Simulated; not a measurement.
Consider Al$_{16}$HO$_{24}$ (cell with a defect).

Input

```
crystal:
  lattice:
    - [-4.8085976127, -2.7762451261, 4.374911747]
    - [4.8085976127, -2.7762451261, 4.374911747]
    - [0.0, 5.5524902522, 4.374911747]
  atoms:
    - { symbol: Al, position: [0.1513868332, 0.1338659641, 0.1435191344], spin: 0.111 }
    - { symbol: Al, position: [0.6478748935, 0.6478748935, 0.1478748935] }
    - { symbol: Al, position: [0.6478748935, 0.1478748935, 0.6478748935] }
    - { symbol: Al, position: [0.1478748935, 0.6478748935, 0.6478748935] }
    - { symbol: Al, position: [0.3521251065, 0.3521251065, 0.3521251065] }
    - { symbol: Al, position: [0.8521251065, 0.8521251065, 0.3521251065] }
    - { symbol: Al, position: [0.8521251065, 0.3521251065, 0.8521251065] }
    - { symbol: Al, position: [0.3521251065, 0.8521251065, 0.8521251065] }
    - { symbol: Al, position: [0.6478748935, 0.6478748935, 0.6478748935] }
    - { symbol: Al, position: [0.1478748935, 0.1478748935, 0.6478748935] }
    - { symbol: Al, position: [0.1478748935, 0.6478748935, 0.1478748935] }
    - { symbol: Al, position: [0.6478748935, 0.1478748935, 0.1478748935] }
    - { symbol: Al, position: [0.8516047184, 0.8462697328, 0.8525623536], spin: 0.111 }
    - { symbol: Al, position: [0.3521251065, 0.3521251065, 0.8521251065] }
    - { symbol: Al, position: [0.3521251065, 0.8521251065, 0.3521251065] }
    - { symbol: Al, position: [0.8521251065, 0.3521251065, 0.3521251065] }
    - { symbol: O, position: [0.4030814021, 0.5969185979, 0.75] }
    - { symbol: O, position: [0.9135510263, 0.0977219657, 0.74825047], spin: 0.111 }
    - { symbol: O, position: [0.9030814021, 0.5969185979, 0.25] }
    - { symbol: O, position: [0.4030814021, 0.0969185979, 0.25] }
    - { symbol: O, position: [0.4030814021, 0.25, 0.5969185979] }
    - { symbol: O, position: [0.9030814021, 0.75, 0.5969185979] }
    - { symbol: O, position: [0.9123978993, 0.2468055817, 0.0938249463], spin: 0.111 }
    - { symbol: O, position: [0.4030814021, 0.75, 0.0969185979] }
    - { symbol: O, position: [0.5969185979, 0.75, 0.4030814021] }
    - { symbol: O, position: [0.0969185979, 0.25, 0.4030814021] }
    - { symbol: O, position: [0.0947221957, 0.7521823133, 0.9065935181], spin: 0.111 }
    - { symbol: O, position: [0.5969185979, 0.25, 0.9030814021] }
    - { symbol: O, position: [0.75, 0.4030814021, 0.5969185979] }
    - { symbol: O, position: [0.25, 0.9030814021, 0.5969185979] }
    - { symbol: O, position: [0.25, 0.4030814021, 0.0969185979] }
    - { symbol: O, position: [0.7461376365, 0.9011166214, 0.1001426134], spin: 0.111 }
    - { symbol: O, position: [0.25, 0.5969185979, 0.4030814021] }
    - { symbol: O, position: [0.75, 0.0969185979, 0.4030814021] }
    - { symbol: O, position: [0.75, 0.5969185979, 0.9030814021] }
    - { symbol: O, position: [0.2480688277, 0.1018769942, 0.8966452858], spin: 0.111 }
    - { symbol: O, position: [0.5969185979, 0.4030814021, 0.25] }
    - { symbol: O, position: [0.0974710351, 0.9059429526, 0.2509223196], spin: 0.111 }
    - { symbol: O, position: [0.0969185979, 0.4030814021, 0.75] }
    - { symbol: O, position: [0.5969185979, 0.9030814021, 0.75] }
    - { symbol: H, position: [0.0164429199, -0.0026869042, 0.0054676495], spin: 0.111 }
  host:
    lattice:
      - [2.4042988063, 1.3881225631, 4.374911747]
      - [-2.4042988063, 1.3881225631, 4.374911747]
      - [0.0, -2.7762451261, 4.374911747]
    atoms:
      - { symbol: Al, position: [0.1478748935, 0.1478748935, 0.1478748935] }
      - { symbol: Al, position: [0.3521251065, 0.3521251065, 0.3521251065] }
      - { symbol: Al, position: [0.6478748935, 0.6478748935, 0.6478748935] }
      - { symbol: Al, position: [0.8521251065, 0.8521251065, 0.8521251065] }
      - { symbol: O, position: [0.9438371958, 0.5561628042, 0.25] }
      - { symbol: O, position: [0.4438371958, 0.75, 0.0561628042] }
      - { symbol: O, position: [0.5561628042, 0.25, 0.9438371958] }
      - { symbol: O, position: [0.25, 0.9438371958, 0.5561628042] }
      - { symbol: O, position: [0.75, 0.0561628042, 0.4438371958] }
      - { symbol: O, position: [0.0561628042, 0.4438371958, 0.75] }
basis:
  ecutwfc: 420
  xc_grid: 2
kpoints:
  mp_grid: { grid: [2, 2, 2], shift: [0.5, 0.5, 0.5] }
hamiltonian:
  xc: pbe
scf:
  occupations: { method: gaussian, width: 0.02 }
  lower_state_search: "off"
output:
  forces: true
  stress: false
  eigenvalues: true
  populations: true
  charged_corrections:
    defect_position: [0.0, 0.0, 0.0]
    epsilon: [[10.177, 0.0, 0.0], [0.0, 10.177, 0.0], [0.0, 0.0, 12.532]]
  write_density: true
  write_potential: true
  elf: true
  volumetric_format: npy
magnetization:
  spin_polarized: true
relax:
  adjacent_minimum: "off"
  f_tol: 0.03
  max_steps: 40
```

Run with:

```sh
dft run input.yaml --threads 8 --pin off --max-ram 16384MiB --backend cpu --events-out ev --progress --plain --runs-dir out
```

The fields are those of the run's last geometry, not of the input's.

Spin-polarised.

Computed with DFT PBE, scalar-relativistic, plane waves, PAW.

Question: Predict the valence pseudo-density, electron localisation function and spin density between the atoms.

Answer: Al–H (1.94 Å): ρ at the midpoint is about 0.21 e/Å³; the ELF climbs to about 1 towards the hydrogen.
The largest spin moments sit on H: +0.5 μB in one cell of 41 atoms, with smaller moments on O (up to +0.05 μB): with much of the spin spread outside that site. The cell of the calculation (41 atoms) carries 1.0 μB of net spin moment.

Question: Metal or insulator at this level of theory?

Answer: It is gapped, with a Kohn–Sham gap of 2.1 eV on the k-point mesh, an upper bound to the gap of this method.

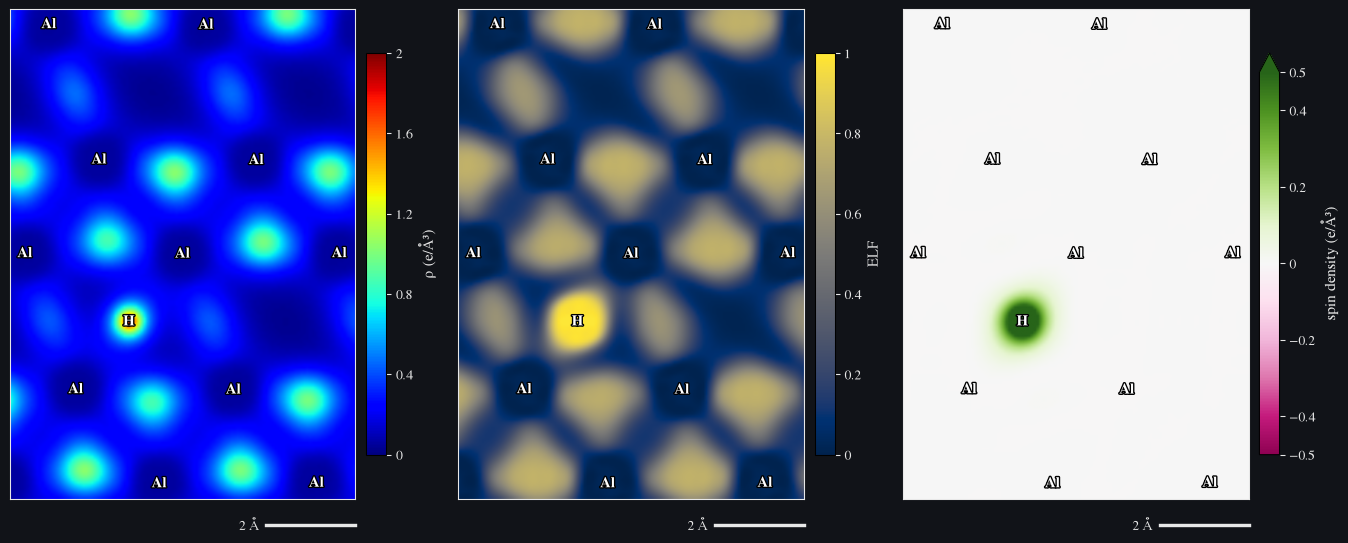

Computed valence pseudo-density, electron localisation function and spin density on the (11̄0) plane of the calculation cell, in this order. Atoms just off the plane (O, 0.7 Å away) can leave unmarked features too.

The density is the valence pseudo-density of a PAW calculation; it isn't the true density close to the nuclei.

The PBE relaxation behind this (41 atoms in its input) took 37 s on 8 threads of Arm Neoverse V2, with a peak memory of 1.9 GiB. The machine was shared, so the time is rough. The program was a development build.
